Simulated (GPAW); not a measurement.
# CrB (Cmcm) in GPAW: equation of state

How stiff is CrB in PBEsol, and what volume does it want? The cell is scaled to several volumes.

Everything below comes from runs of GPAW 26.7.0. Logs are shortened: lines on timing, memory, paths and dates and some standing lists are left out, and cuts for length are marked. The log counts tension as positive stress, the text compression.

## Step 1: The structure

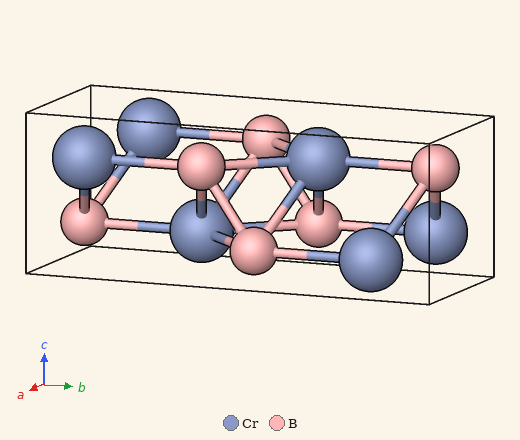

The structure, seen slightly off an axis (chromium light blue, boron pink).

## Step 2: Equation of state, PBEsol, collinear spin, ferromagnetic start

run.py reads:

```python
from ase import Atoms
from ase.eos import EquationOfState
from ase.io import Trajectory
from ase.units import GPa
from ase.parallel import parprint
from gpaw import GPAW, PW, setup_paths

setup_paths.insert(0, '.')

atoms = Atoms(['Cr', 'Cr', 'B', 'B'],
              cell=[[1.4845, -3.929, 0.0],
                    [1.4845, 3.929, 0.0],
                    [0.0, 0.0, 2.932]],
              scaled_positions=[[0.1445, 0.8555, 0.25],
                                [0.8555, 0.1445, 0.75],
                                [0.435, 0.565, 0.25],
                                [0.565, 0.435, 0.75]],
              pbc=True)
atoms.set_initial_magnetic_moments([3.0, 3.0, 0.0, 0.0])

traj = Trajectory('eos.traj', 'w')
volumes, energies = [], []
for x in [0.94, 0.96, 0.98, 1.0, 1.02, 1.04, 1.06]:
    a = atoms.copy()
    a.set_cell(atoms.cell * x**(1 / 3), scale_atoms=True)
    calc = GPAW(mode=PW(800),
                xc='PBEsol',
                kpts={'size': (10, 10, 9), 'gamma': True},
                occupations={'name': 'fermi-dirac', 'width': 0.05},
                nbands=23,
                convergence={'density': 1e-05, 'energy': 1e-05},
                maxiter=150,
                txt=f'eos-{x:.2f}.txt')
    a.calc = calc
    energies.append(a.get_potential_energy(force_consistent=True))
    volumes.append(a.get_volume())
    p = -a.get_stress()[:3].mean() / GPa
    calc.write(f'eos-{x:.2f}.gpw')
    traj.write(a)
    parprint(f'{x:.2f} {volumes[-1]:10.4f} A^3 {energies[-1]:14.6f} eV {p:9.3f} GPa', flush=True)

v0, e0, B = EquationOfState(volumes, energies, eos='birchmurnaghan').fit()
parprint(f'V0 = {v0:.4f} A^3, E0 = {e0:.6f} eV, B0 = {B / GPa:.2f} GPa')
```

Potentials or basis: PAW data sets generated in the run's folder for this functional, pw.

Started as:

```bash
$ gpaw-setup -f PBEsol B Cr
$ OMP_NUM_THREADS=1 mpirun -n 4 gpaw python run.py
```

The program printed:

```text
__  _  _
 | _ |_)|_||  |
 |__||  | ||/\| - 26.7.0

Input parameters:
  mode=PW(ecut=800.0),
  convergence={'density': 1e-05, 'energy': 1e-05},
  kpts=MonkhorstPack(size=(10, 10, 9), gamma=True),
  maxiter=150,
  nbands=23,
  occupations=Occupations(name='fermi-dirac', width=0.05),
  xc=XC(name='PBEsol')

Diagonalizing LCAO Hamiltonian
Converting LCAO to pw mode

         B Cr
       CrB

Atoms  # Å, Bohr magnetons
|   | symbol |        x |         y |        z |    initial magnetic moments |
|---|--------|----------|-----------|----------|-----------------------------|
| 0 |     Cr | 1.464437 |  2.755764 | 0.723093 | ( 0.0000,  0.0000,  3.0000) |
| 1 |     Cr | 1.464437 | -2.755764 | 2.169280 | ( 0.0000,  0.0000,  3.0000) |
| 2 |      B | 1.464437 |  0.503867 | 0.723093 | ( 0.0000,  0.0000,  0.0000) |
| 3 |      B | 1.464437 | -0.503867 | 2.169280 | ( 0.0000,  0.0000,  0.0000) |

Unit cell  # Å
| periodic |        x |         y |        z |  lengths |     angles |
|----------|----------|-----------|----------|----------|------------|
|      yes | 1.464437 | -3.875899 | 0.000000 | 4.143328 |  90.000000 |
|      yes | 1.464437 |  3.875899 | 0.000000 | 4.143328 |  90.000000 |
|      yes | 0.000000 |  0.000000 | 2.892374 | 2.892374 | 138.603710 |

Number of symmetries: 4
Symmetry operations  # r_c * U_cc + t_c -> r_c
|   | kind |            matrix            |
|---|------|------------------------------|
| 0 |  E   |  1, 0, 0,  0, 1, 0,  0, 0, 1 |
| 1 |  C2  |  0, 1, 0,  1, 0, 0,  0, 0,-1 |
| 2 |  σ   |  0,-1, 0, -1, 0, 0,  0, 0, 1 |
| 3 |  i   | -1, 0, 0,  0,-1, 0,  0, 0,-1 |

BZ-sampling:
  Number of BZ points: 900
  Number of IBZ points: 251

  Monkhorst-Pack size: [10, 10, 9]
  Monkhorst-Pack shift: [0.05, 0.05, 0.0]

K-points  # in reciprocal-cell coordinates
|     |                                coordinates |     weight |
|-----|--------------------------------------------|------------|
|   0 | (  0.00000000,   0.00000000,   0.00000000) | 0.00111111 |
|   1 | (  0.00000000,   0.00000000,   0.11111111) | 0.00222222 |
|   2 | (  0.00000000,   0.00000000,   0.22222222) | 0.00222222 |
|   3 | (  0.00000000,   0.00000000,   0.33333333) | 0.00222222 |
|   4 | (  0.00000000,   0.00000000,   0.44444444) | 0.00222222 |
|   5 | (  0.10000000,  -0.10000000,  -0.44444444) | 0.00222222 |
|   6 | (  0.10000000,  -0.10000000,  -0.33333333) | 0.00222222 |
|   7 | (  0.10000000,  -0.10000000,  -0.22222222) | 0.00222222 |
|   8 | (  0.10000000,  -0.10000000,  -0.11111111) | 0.00222222 |
|   9 | (  0.10000000,  -0.10000000,   0.00000000) | 0.00222222 |
| ... |                                            |            |
| 250 | (  0.50000000,   0.50000000,   0.44444444) | 0.00222222 |

Plane wave coefficients: 1707
Cutoff: 800.0 eV

Spin-components: 2 (collinear spins)
Bands:           23
Projectors:      22
Spin-degeneracy: 1
Datatype:        complex128

Parallelization:
  kpt:    4
  domain: 1
  band:   1

Density:
  Valence electrons: 18.0
  Components: 2
  Grid points: [28 28 20]
  Charge: 0.0  # |e|

Potential:
  Grid points: [28 28 20]

species:
  Cr:
    name:    Chromium
    Z:       24.0
    valence: 6
    core:    18
    charge:  0.0  # [|e|]
    compensation charges:
      type: gauss
      rc: 0.35  # [Å]
      lmax: 2
    cutoffs:
      filter: 2.14  # [Å]
      core: 3.04  # [Å]
    projectors
    | kind |    occ | energy [eV] | rcut [Å] |
    |------|--------|-------------|----------|
    |   4s |  1.000 |      -4.015 |    1.164 |
    |   4p |  0.000 |      -0.955 |    1.217 |
    |   3d |  5.000 |      -2.928 |    1.111 |
    |    s |        |      23.196 |    1.164 |
    |    p |        |      26.257 |    1.217 |
    |    d |        |      24.283 |    1.111 |

    Using partial waves for Cr as LCAO basis

  B:
    name:    Boron
    Z:       5.0
    valence: 3
    core:    2
    charge:  0.0  # [|e|]
    compensation charges:
      type: gauss
      rc: 0.20  # [Å]
      lmax: 2
    cutoffs:
      filter: 1.14  # [Å]
      core: 1.42  # [Å]
    projectors
    | kind |    occ | energy [eV] | rcut [Å] |
    |------|--------|-------------|----------|
    |   2s |  2.000 |      -9.361 |    0.635 |
    |   2p |  1.000 |      -3.555 |    0.635 |
    |    s |        |      17.850 |    0.635 |
    |    p |        |      23.657 |    0.635 |
    |    d |        |       0.000 |    0.635 |

    Using partial waves for B as LCAO basis

Reference energy: -58437.962914  # eV

eigensolver:
  PPCG
  Converge bands: occupied
  niter=2

density mixing:
  MSR1-Mixer
  Pratt-step length: 0.05
  Maximum mixing coefficient: 0.75
  Old densities: 10
  SVD Regularization: 0.005
  Good broyden scale: 1.0
  Trust region scale: 1.0
  Backstep threshold: 4.0
  History deletion threshold: 6.0
  Fourier metric: weight=20.0, sigma=0.015

occupation numbers:
  Fermi-Dirac:
    width: 0.0500  # eV

poisson solver:
  ecut: 6400.0  # eV

xc functional:
  name: PBEsol with 2 nearest neighbor stencil

convergence criteria:
- Maximum integral of absolute [dens]ity change: 1e-05 electrons / valence electron
- Maximum [total energy] change in last 3 cyles: 1e-05 eV / valence electron
- Maximum integral of absolute [eigenst]ate change: 4e-08 eV^2 / valence electron
maximum number of iterations: 150

SCF iterations
|iter     | |      energy | eigst |  dens |  magmom |
|---------|-|-------------|-------|-------|---------|
|iter:   1| |  -36.334667 | +0.33 |       |  +5.9902|
|iter:   2| |  -36.000103 | -1.64 | -0.47 |  +5.8011|
|iter:   3| |  -35.990172 | -1.39 | -0.51 |  +4.0261|
|iter:   4| |  -36.308330 | -2.09 | -0.87 |  +2.8383|
|iter:   5| |  -36.504743 | -2.17 | -1.02 |  +1.1703|
|iter:   6| |  -36.554621 | -2.58 | -1.41 |  -0.0983|
|iter:   7| |  -36.589374 | -2.72 | -1.44 |  -0.1463|
|iter:   8| |  -36.595157 | -3.27 | -1.87 |  -0.0145|
|iter:   9| |  -36.595279 | -4.51 | -2.53 |  +0.0083|
|iter:  10| |  -36.595323c| -5.31 | -2.97 |  +0.0021|
|iter:  11| |  -36.595335c| -6.02 | -3.42 |  +0.0015|
|iter:  12| |  -36.595337c| -7.05 | -4.03 |  +0.0007|
|iter:  13| |  -36.595337c| -7.76c| -4.45 |  +0.0001|
|iter:  14| |  -36.595337c| -8.09c| -5.05c|  +0.0000|

Converged in 14 steps
Energy contributions relative to reference atoms: (reference = -58437.962914)

Energy contributions:
  Kinetic:         -16.451443
  Coulomb:           7.465114
  Zero:              0.557334
  External:          0.000000
  Xc:              -28.155132
  Entropy:          -0.022420
  Spinorbit:         0.000000
  ----------------------------
  Free energy:     -36.606548
  Extrapolated:    -36.595337

dipole moment: (0.000034, 0.000000, 0.000034)  # |e|*Ang

Total magnetic moment: (0.000000, 0.000000, 0.000033)

Local magnetic moments
|        x |        y |        z |
|----------|----------|----------|
| 0.000000 | 0.000000 | 0.000008 |  # Cr   0
| 0.000000 | 0.000000 | 0.000008 |  # Cr   1
| 0.000000 | 0.000000 | 0.000003 |  # B    2
| 0.000000 | 0.000000 | 0.000003 |  # B    3

Fermi level: 12.356
Eigenvalues  # (at kpt = [0.000, 0.000, 0.000])
| band index |      eig [eV] | occ [0-1] |      eig [eV] | occ [0-1] |
|------------|---------------|-----------|---------------|-----------|
|          0 |        -1.012 |     1.000 |        -1.012 |     1.000 |
|        ... |               |           |               |           |
|          2 |         8.439 |     1.000 |         8.439 |     1.000 |
|          3 |         8.662 |     1.000 |         8.662 |     1.000 |
|          4 |         8.936 |     1.000 |         8.936 |     1.000 |
|          5 |         9.143 |     1.000 |         9.143 |     1.000 |
|          6 |        10.518 |     1.000 |        10.518 |     1.000 |
|          7 |        11.548 |     1.000 |        11.548 |     1.000 |
[... 8 lines left out ...]
|         16 |        21.389 |     0.000 |        21.389 |     0.000 |
|         17 |        21.526 |     0.000 |        21.525 |     0.000 |
|        ... |               |           |               |           |
|         22 |        24.756 |     0.000 |        24.756 |     0.000 |

No gap
No difference between direct/indirect transitions

Stress tensor  # eV/Ang^3
|        x |         y |         z |
|----------|-----------|-----------|
| 0.017558 |  0.000000 |  0.000000 |
| 0.000000 | -0.010067 | -0.000000 |
| 0.000000 | -0.000000 | -0.002076 |

# Writing to eos-0.96.gpw (mode='')
```

stdout:

```text
0.94    32.1502 A^3     -36.590641 eV     6.861 GPa
0.96    32.8343 A^3     -36.606548 eV    -0.289 GPa
0.98    33.5183 A^3     -36.593441 eV    -6.712 GPa
1.00    34.2024 A^3     -36.554292 eV   -12.481 GPa
1.02    34.8864 A^3     -36.491771 eV   -17.662 GPa
1.04    35.5705 A^3     -36.408232 eV   -22.315 GPa
1.06    36.2545 A^3     -36.305835 eV   -26.491 GPa
V0 = 32.8550 A^3, E0 = -36.606559 eV, B0 = 324.93 GPa
```

eos-0.98.txt:

```text
SCF iterations
|iter     | |      energy | eigst |  dens |  magmom |
|---------|-|-------------|-------|-------|---------|
|iter:   1| |  -36.291957 | +0.31 |       |  +5.9902|
|iter:   2| |  -35.976519 | -1.65 | -0.47 |  +5.8035|
|iter:   3| |  -35.986328 | -1.43 | -0.52 |  +4.0787|
|iter:   4| |  -36.297000 | -2.13 | -0.87 |  +2.8959|
[... 61 lines left out ...]
|        ... |               |           |               |           |
|         22 |        24.226 |     0.000 |        24.226 |     0.000 |

No gap
No difference between direct/indirect transitions

Stress tensor  # eV/Ang^3
|         x |         y |         z |
|-----------|-----------|-----------|
|  0.055579 | -0.000000 |  0.000000 |
| -0.000000 |  0.031499 | -0.000000 |
|  0.000000 | -0.000000 |  0.038609 |

# Writing to eos-0.98.gpw (mode='')
```

Run time: 15 min. Hardware: 4 MPI ranks of Arm Neoverse V2, shared host; peak memory 0.6 GiB.

Results:

| Quantity | Value |
| --- | --- |
| Equilibrium volume | 8.21 Å³/atom |
| Bulk modulus at fixed shape and positions | 325 GPa |
| Pressure derivative of the bulk modulus | 4.2 |

Energy against volume, from the lowest point:
| volume (Å³/atom) | energy (meV/atom) |
| --- | --- |
| 8.038 | 3.98 |
| 8.209 | 0.00 |
| 8.380 | 3.28 |
| 8.551 | 13.06 |
| 8.722 | 28.69 |
| 8.893 | 49.58 |
| 9.064 | 75.18 |

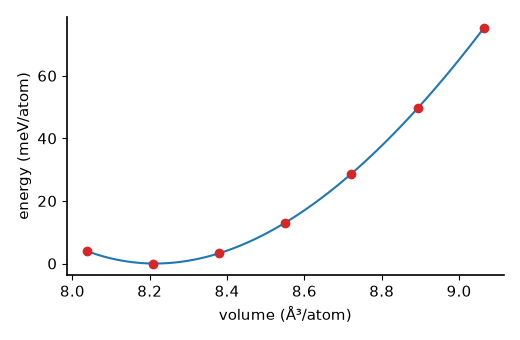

Energy against volume with the fitted curve.

Caveat: the cell was scaled at fixed shape and fractional positions, which overstates the stiffness of a crystal with free parameters, most of all of layers and chains.
